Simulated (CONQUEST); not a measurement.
Molecular dynamics, with input and output: HfS (part 1 of 3)

The run: molecular dynamics of HfS (P-6m2, 4 atoms in the cell). Method and program: Kohn-Sham DFT of a periodic cell, LDA, PseudoDojo NC LDA, no spin polarisation (CONQUEST 1.3).

The structure derives from a Materials Project entry. It belongs to a series of runs on one base structure; here: volume scaled by 0.88.

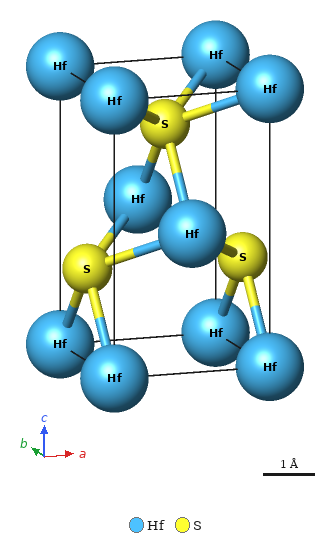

*The structure as given in the input (ball-and-stick view of the cell of the calculation, seen slightly off an axis).*

Near neighbours in the crystal (not all of them lie inside the picture): Hf has 6 S at 2.49 Å; S has 6 Hf at 2.49 Å.

Input
```
IO.Title HfS
IO.Coordinates coords.dat
IO.FractionalAtomicCoords F
IO.Iprint 2
IO.Iprint_init 1
General.NumberOfSpecies 2
General.PseudopotentialType hamann
General.DistanceUnits A
AtomMove.TypeOfRun md
Grid.GridCutoff 30
DM.SolutionMethod diagon
Diag.MPMesh T
Diag.GammaCentred T
Diag.MPMeshX 4
Diag.MPMeshY 4
Diag.MPMeshZ 3
Diag.kT 0.00367493
minE.SCTolerance 1e-5
SC.MaxIters 100
IO.AtomChargeOutput T
AtomMove.NumSteps 15
AtomMove.WriteExtXYZ T
AtomMove.OutputFreq 1
AtomMove.WriteXSF F
AtomMove.IonTemperature 300
AtomMove.Timestep 1
MD.Ensemble nve
General.RNGSeed 803
%block ChemicalSpeciesLabel
1 178.490 Hf
2 32.070 S
%endblock
```

Hardware: 1 thread of AMD EPYC (Zen 5), 16 GiB of memory available, shared host.

Run as:
```bash
Conquest
```

Output
```
Simulation cell dimensions:     3.2440 A  x     3.2862 A  x     5.6187 A

      Atomic coordinates (A )
         Atom         X         Y         Z  Species
            1    0.0000    0.0000    0.0000        1
            2    3.0651    0.0000    5.3089        1
            3    0.0000    3.1050    3.5393        2
            4    3.0651    3.1050    8.8482        2

         Monkhorst-Pack mesh:   4 x   4 x   3 gamma-centred
        This calculation includes non-local pseudopotentials,
         with a maximum core radius of      8.18838327

    Job title: HfS
    Job to be run: NVE MD run for    15 steps
      Initial ion temperature:   300.000K

    Ground state search:
      Support functions represented with PAO basis
      1:1 PAO to SF mapping
      Non-spin-polarised electrons
      Solving for the K matrix using diagonalisation
      Using Fermi-Dirac smearing

    Integration grid size:     16 x   16 x   32

    Integration grid spacing:  0.203 A  x 0.205 A  x 0.176 A

    Number of species:  2
    --------------------------------------------------------
    |   #  mass (au)  Charge (e)  SF Rad (A )  NSF  Label  |
    --------------------------------------------------------
    |   1    178.490      12.000        4.724   19  Hf     |
    |   2     32.070       6.000        3.492   13  S      |
    --------------------------------------------------------
          SCF tolerance:                 0.00001000
          SCF iterations:               100

    LibXC version:  6. 2. 2
    Using the LDA functional Slater exchange
    Using the LDA functional Perdew & Wang

           radial cut-off to be used is taken to be max PAO cut-off radius for this species:    8.188383

           greatest ang. mom. for making density from PAOs:  2

           radial cut-off to be used is taken to be max PAO cut-off radius for this species:    6.083497

           greatest ang. mom. for making density from PAOs:  2
    Minimum blocs/proc is      128. Maximum blocs/proc is      128
    set_atom_dens: In set_atomic_density, electrons :      36.000000000000
 matrix_size & matrix_size_padH =           64          64

    Screened ion int: energy:     -90.294376809947 Ha

    md_run: starting MD run with     15 steps
    init_md: MD ensemble is nve
    init_vel: initial kinetic energy is     300.000 K
    init_thermo: starting
    init_thermo: Thermostat type: none
    init_thermo: Extended system: F
    init_baro:Barostat type:   none
    init_baro:Extended system: F
      PulayMixSC: Starting Pulay mixing, A_up =  0.500 A_dn =  0.500
      PulayMixSC: Spin non-polarised calculation.
          Harris-Foulkes Energy            :      -135.219235216150452 Ha
          Free Energy (E-TS)               :      -135.219986196802324 Ha
      PulayMixSC: Pulay iteration     1 residual:              0.18188E-02
          Harris-Foulkes Energy            :      -135.213015620151566 Ha
          Free Energy (E-TS)               :      -135.213841049011791 Ha
      PulayMixSC: Pulay iteration     2 residual:              0.75642E-03
          Harris-Foulkes Energy            :      -135.212394820585587 Ha
          Free Energy (E-TS)               :      -135.213250935839937 Ha
      PulayMixSC: Pulay iteration     3 residual:              0.30335E-03
          Harris-Foulkes Energy            :      -135.212296936402311 Ha
          Free Energy (E-TS)               :      -135.213163769929366 Ha
      PulayMixSC: Pulay iteration     4 residual:              0.44130E-04
          Harris-Foulkes Energy            :      -135.212294568686332 Ha
          Free Energy (E-TS)               :      -135.213158277561632 Ha
      PulayMixSC: Pulay iteration     5 residual:              0.39499E-05
      PulayMixSC: Reached SCF tolerance of  0.39499E-05 after      5 iterations
      | Number of electrons      =        35.999865
      | GS Energy as E-(1/2)TS   =      -135.212726423123996 Ha
      | Free Energy as E-TS      =      -135.213158277561632 Ha
      |* Harris-Foulkes energy   =      -135.212294568686332 Ha
      |* DFT total energy        =      -135.212294545439249 Ha

      force: Maximum force :        0.00179285(Ha/A ) on atom         4 in z direction
      force: Force Residual:        0.00134718 Ha/A
      force: Total stress:        -17.17127179   -21.14112364   -17.13880444 GPa
      force: Average pressure:     18.48373329 GPa

      get_E_and_F: Change in energy during last step of electronic optimisation:  0.23677E-05

    MD step:      0 KE:         0.00570018 Ha IntEnergy:        -135.21229457 Ha TotalEnergy:        -135.20659439 Ha
    Ionic temperature       :    300.00000000 K
    write_md_data: starting

    md_run: iteration     1
    integrate_pt: first call
    update_pos_and_box: starting

    Screened ion int: energy:     -90.294297519465 Ha

      PulayMixSC: Starting Pulay mixing, A_up =  0.500 A_dn =  0.500
      PulayMixSC: Spin non-polarised calculation.
          Harris-Foulkes Energy            :      -135.212266506069057 Ha
          Free Energy (E-TS)               :      -135.213131037698759 Ha
      PulayMixSC: Pulay iteration     1 residual:              0.30966E-04
          Harris-Foulkes Energy            :      -135.212267168494805 Ha
          Free Energy (E-TS)               :      -135.213131691946387 Ha
      PulayMixSC: Pulay iteration     2 residual:              0.36627E-04
          Harris-Foulkes Energy            :      -135.212260011815971 Ha
          Free Energy (E-TS)               :      -135.213124577500565 Ha
      PulayMixSC: Pulay iteration     3 residual:              0.96395E-05
      PulayMixSC: Reached SCF tolerance of  0.96395E-05 after      3 iterations
      | Number of electrons      =        35.999915
      | GS Energy as E-(1/2)TS   =      -135.212692294658268 Ha
      | Free Energy as E-TS      =      -135.213124577500565 Ha
      |* Harris-Foulkes energy   =      -135.212260011815971 Ha
      |* DFT total energy        =      -135.212258204318346 Ha

      force: Maximum force :        0.00792096(Ha/A ) on atom         3 in z direction
      force: Force Residual:        0.00497389 Ha/A
      force: Total stress:        -17.38624904   -21.36703731   -16.96832242 GPa
      force: Average pressure:     18.57386959 GPa

      get_E_and_F: Change in energy during last step of electronic optimisation:  0.71567E-05
    integrate_pt: second call

    MD step:      1 KE:         0.00565602 Ha IntEnergy:        -135.21226001 Ha TotalEnergy:        -135.20660399 Ha
    Ionic temperature       :    297.67600264 K
    Maximum force:               0.00792096 Ha/A
    Force Residual:              0.00497389 Ha/A
    Energy change:               0.00003456 Ha
    Conserved quantity H'   :   -135.20660399 Ha
    Components of conserved quantity
    Kinetic energy          :      0.00565602 Ha
    Potential energy        :   -135.21226001 Ha

      Simulation cell dimensions:     3.2440 A  x     3.2862 A  x     5.6187 A

      Atomic coordinates (A )
         Atom         X         Y         Z  Species
            1    0.0015    0.0019    0.0002        1
            2    3.0650    0.0003    5.3066        1
            3    6.1278    3.0988    3.5522        2
            4    3.0601    3.0994    8.8469        2
    get_T_and_KE: KE:     0.005656 Ha
    get_T_and_KE: T:    297.675759 K
    get_P_and_stress:  P:    18.848325 GPa
    get_P_and_stress: PV:     0.000000 Ha
    write_md_data: starting

    md_run: iteration     2
    integrate_pt: first call
    update_pos_and_box: starting

    Screened ion int: energy:     -90.294062960081 Ha

      PulayMixSC: Starting Pulay mixing, A_up =  0.500 A_dn =  0.500
      PulayMixSC: Spin non-polarised calculation.
          Harris-Foulkes Energy            :      -135.212175941070427 Ha
          Free Energy (E-TS)               :      -135.213040259368313 Ha
      PulayMixSC: Pulay iteration     1 residual:              0.36620E-04
          Harris-Foulkes Energy            :      -135.212174186005370 Ha
          Free Energy (E-TS)               :      -135.213038610629042 Ha
      PulayMixSC: Pulay iteration     2 residual:              0.31267E-04
          Harris-Foulkes Energy            :      -135.212168441448512 Ha
          Free Energy (E-TS)               :      -135.213032711889497 Ha
      PulayMixSC: Pulay iteration     3 residual:              0.12564E-04
          Harris-Foulkes Energy            :      -135.212168101795726 Ha
          Free Energy (E-TS)               :      -135.213032381400581 Ha
      PulayMixSC: Pulay iteration     4 residual:              0.64014E-05
      PulayMixSC: Reached SCF tolerance of  0.64014E-05 after      4 iterations
      | Number of electrons      =        35.999890
      | GS Energy as E-(1/2)TS   =      -135.212600241598153 Ha
      | Free Energy as E-TS      =      -135.213032381400581 Ha
      |* Harris-Foulkes energy   =      -135.212168101795726 Ha
      |* DFT total energy        =      -135.212166982745657 Ha

      force: Maximum force :        0.01017780(Ha/A ) on atom         3 in z direction
      force: Force Residual:        0.00767434 Ha/A
      force: Total stress:        -17.57089848   -21.40269728   -16.89725998 GPa
      force: Average pressure:     18.62361858 GPa

      get_E_and_F: Change in energy during last step of electronic optimisation:  0.33965E-06
    integrate_pt: second call

    MD step:      2 KE:         0.00556020 Ha IntEnergy:        -135.21216810 Ha TotalEnergy:        -135.20660790 Ha
    Ionic temperature       :    292.63323343 K
    Maximum force:               0.01017780 Ha/A
    Force Residual:              0.00767434 Ha/A
    Energy change:               0.00009191 Ha
    Conserved quantity H'   :   -135.20660790 Ha
    Components of conserved quantity
    Kinetic energy          :      0.00556020 Ha
    Potential energy        :   -135.21216810 Ha

      Simulation cell dimensions:     3.2440 A  x     3.2862 A  x     5.6187 A

      Atomic coordinates (A )
         Atom         X         Y         Z  Species
            1    0.0030    0.0037    0.0005        1
            2    3.0648    0.0005    5.3043        1
            3    6.1253    3.0926    3.5650        2
            4    3.0552    3.0938    8.8455        2
    get_T_and_KE: KE:     0.005560 Ha
    get_T_and_KE: T:    292.633017 K
    get_P_and_stress:  P:    18.893425 GPa
    get_P_and_stress: PV:     0.000000 Ha
    write_md_data: starting

    md_run: iteration     3
    integrate_pt: first call
    update_pos_and_box: starting

    Screened ion int: energy:     -90.293679557204 Ha

      PulayMixSC: Starting Pulay mixing, A_up =  0.500 A_dn =  0.500
      PulayMixSC: Spin non-polarised calculation.
          Harris-Foulkes Energy            :      -135.212030828444455 Ha
          Free Energy (E-TS)               :      -135.212893860510064 Ha
      PulayMixSC: Pulay iteration     1 residual:              0.26683E-04
          Harris-Foulkes Energy            :      -135.212028188695172 Ha
          Free Energy (E-TS)               :      -135.212891260790940 Ha
      PulayMixSC: Pulay iteration     2 residual:              0.14451E-04
          Harris-Foulkes Energy            :      -135.212027288185737 Ha
          Free Energy (E-TS)               :      -135.212890346375247 Ha
      PulayMixSC: Pulay iteration     3 residual:              0.10762E-04
          Harris-Foulkes Energy            :      -135.212027034124219 Ha
          Free Energy (E-TS)               :      -135.212890112107743 Ha
      PulayMixSC: Pulay iteration     4 residual:              0.52209E-05
      PulayMixSC: Reached SCF tolerance of  0.52209E-05 after      4 iterations
      | Number of electrons      =        35.999878
      | GS Energy as E-(1/2)TS   =      -135.212458573115981 Ha
      | Free Energy as E-TS      =      -135.212890112107743 Ha
      |* Harris-Foulkes energy   =      -135.212027034124219 Ha
      |* DFT total energy        =      -135.212026198942368 Ha

      force: Maximum force :        0.01441407(Ha/A ) on atom         3 in z direction
      force: Force Residual:        0.01100100 Ha/A
      force: Total stress:        -17.58984395   -21.20612818   -16.64643177 GPa
      force: Average pressure:     18.48080130 GPa

      get_E_and_F: Change in energy during last step of electronic optimisation:  0.25406E-06
    integrate_pt: second call

    MD step:      3 KE:         0.00542228 Ha IntEnergy:        -135.21202703 Ha TotalEnergy:        -135.20660475 Ha
    Ionic temperature       :    285.37445772 K
    Maximum force:               0.01441407 Ha/A
    Force Residual:              0.01100100 Ha/A
    Energy change:               0.00014107 Ha
    Conserved quantity H'   :   -135.20660475 Ha
    Components of conserved quantity
    Kinetic energy          :      0.00542228 Ha
    Potential energy        :   -135.21202703 Ha

      Simulation cell dimensions:     3.2440 A  x     3.2862 A  x     5.6187 A

      Atomic coordinates (A )
         Atom         X         Y         Z  Species
            1    0.0045    0.0056    0.0008        1
            2    3.0646    0.0008    5.3020        1
            3    6.1228    3.0865    3.5777        2
            4    3.0502    3.0883    8.8441        2
    get_T_and_KE: KE:     0.005422 Ha
    get_T_and_KE: T:    285.374375 K
    get_P_and_stress:  P:    18.743915 GPa
    get_P_and_stress: PV:     0.000000 Ha
    write_md_data: starting

    md_run: iteration     4
    integrate_pt: first call
    update_pos_and_box: starting

    Screened ion int: energy:     -90.293156225931 Ha

      PulayMixSC: Starting Pulay mixing, A_up =  0.500 A_dn =  0.500
      PulayMixSC: Spin non-polarised calculation.
          Harris-Foulkes Energy            :      -135.211848393080487 Ha
          Free Energy (E-TS)               :      -135.212709264374269 Ha
      PulayMixSC: Pulay iteration     1 residual:              0.27333E-04
          Harris-Foulkes Energy            :      -135.211846114761954 Ha
          Free Energy (E-TS)               :      -135.212707029384859 Ha
      PulayMixSC: Pulay iteration     2 residual:              0.16382E-04
          Harris-Foulkes Energy            :      -135.211845407349557 Ha
          Free Energy (E-TS)               :      -135.212706286085080 Ha
      PulayMixSC: Pulay iteration     3 residual:              0.89708E-05
      PulayMixSC: Reached SCF tolerance of  0.89708E-05 after      3 iterations
      | Number of electrons      =        35.999902
      | GS Energy as E-(1/2)TS   =      -135.212275846717318 Ha
      | Free Energy as E-TS      =      -135.212706286085080 Ha
      |* Harris-Foulkes energy   =      -135.211845407349557 Ha
      |* DFT total energy        =      -135.211843605585642 Ha

      force: Maximum force :        0.02039170(Ha/A ) on atom         3 in z direction
      force: Force Residual:        0.01457769 Ha/A
      force: Total stress:        -17.68851769   -21.15194962   -16.42607238 GPa
      force: Average pressure:     18.42217990 GPa

      get_E_and_F: Change in energy during last step of electronic optimisation:  0.70741E-06
    integrate_pt: second call

    MD step:      4 KE:         0.00523342 Ha IntEnergy:        -135.21184541 Ha TotalEnergy:        -135.20661199 Ha
    Ionic temperature       :    275.43441514 K
    Maximum force:               0.02039170 Ha/A
    Force Residual:              0.01457769 Ha/A
    Energy change:               0.00018163 Ha
    Conserved quantity H'   :   -135.20661199 Ha
    Components of conserved quantity
    Kinetic energy          :      0.00523342 Ha
    Potential energy        :   -135.21184541 Ha

      Simulation cell dimensions:     3.2440 A  x     3.2862 A  x     5.6187 A

      Atomic coordinates (A )
         Atom         X         Y         Z  Species
            1    0.0060    0.0074    0.0011        1
            2    3.0644    0.0010    5.2997        1
            3    6.1204    3.0804    3.5901        2
            4    3.0454    3.0829    8.8427        2
    get_T_and_KE: KE:     0.005233 Ha
    get_T_and_KE: T:    275.434310 K
    get_P_and_stress:  P:    18.676129 GPa
    get_P_and_stress: PV:     0.000000 Ha
    write_md_data: starting

    md_run: iteration     5
    integrate_pt: first call
    update_pos_and_box: starting

    Screened ion int: energy:     -90.292505038669 Ha

      PulayMixSC: Starting Pulay mixing, A_up =  0.500 A_dn =  0.500
      PulayMixSC: Spin non-polarised calculation.
          Harris-Foulkes Energy            :      -135.211638718964906 Ha
          Free Energy (E-TS)               :      -135.212496753364320 Ha
      PulayMixSC: Pulay iteration     1 residual:              0.47148E-04
          Harris-Foulkes Energy            :      -135.211662723634333 Ha
          Free Energy (E-TS)               :      -135.212520784536963 Ha
      PulayMixSC: Pulay iteration     2 residual:              0.80534E-04
          Harris-Foulkes Energy            :      -135.211623699680359 Ha
          Free Energy (E-TS)               :      -135.212481519691153 Ha
      PulayMixSC: Pulay iteration     3 residual:              0.73615E-05
      PulayMixSC: Reached SCF tolerance of  0.73615E-05 after      3 iterations
      | Number of electrons      =        35.999915
      | GS Energy as E-(1/2)TS   =      -135.212052609685742 Ha
      | Free Energy as E-TS      =      -135.212481519691153 Ha
      |* Harris-Foulkes energy   =      -135.211623699680359 Ha
      |* DFT total energy        =      -135.211623371137193 Ha

      force: Maximum force :        0.02509166(Ha/A ) on atom         3 in z direction
      force: Force Residual:        0.01770955 Ha/A
      force: Total stress:        -17.86625447   -21.26228493   -16.33545451 GPa
      force: Average pressure:     18.48799797 GPa

      get_E_and_F: Change in energy during last step of electronic optimisation:  0.39024E-04
    integrate_pt: second call

    MD step:      5 KE:         0.00499614 Ha IntEnergy:        -135.21162370 Ha TotalEnergy:        -135.20662756 Ha
    Ionic temperature       :    262.94665183 K
    Maximum force:               0.02509166 Ha/A
    Force Residual:              0.01770955 Ha/A
    Energy change:               0.00022171 Ha
    Conserved quantity H'   :   -135.20662756 Ha
    Components of conserved quantity
    Kinetic energy          :      0.00499614 Ha
    Potential energy        :   -135.21162370 Ha

      Simulation cell dimensions:     3.2440 A  x     3.2862 A  x     5.6187 A

      Atomic coordinates (A )
         Atom         X         Y         Z  Species
            1    0.0074    0.0092    0.0014        1
            2    3.0643    0.0012    5.2975        1
            3    6.1180    3.0744    3.6022        2
            4    3.0407    3.0776    8.8414        2
    get_T_and_KE: KE:     0.004996 Ha
    get_T_and_KE: T:    262.946558 K
    get_P_and_stress:  P:    18.730433 GPa
    get_P_and_stress: PV:     0.000000 Ha
    write_md_data: starting

    md_run: iteration     6
    integrate_pt: first call
    update_pos_and_box: starting

    Screened ion int: energy:     -90.291740493852 Ha
```

Time and hardware: the LDA dynamics run behind this needed 2.2 min on one thread of AMD EPYC 9R45 (Zen 5). The machine was shared, so the time is rough.
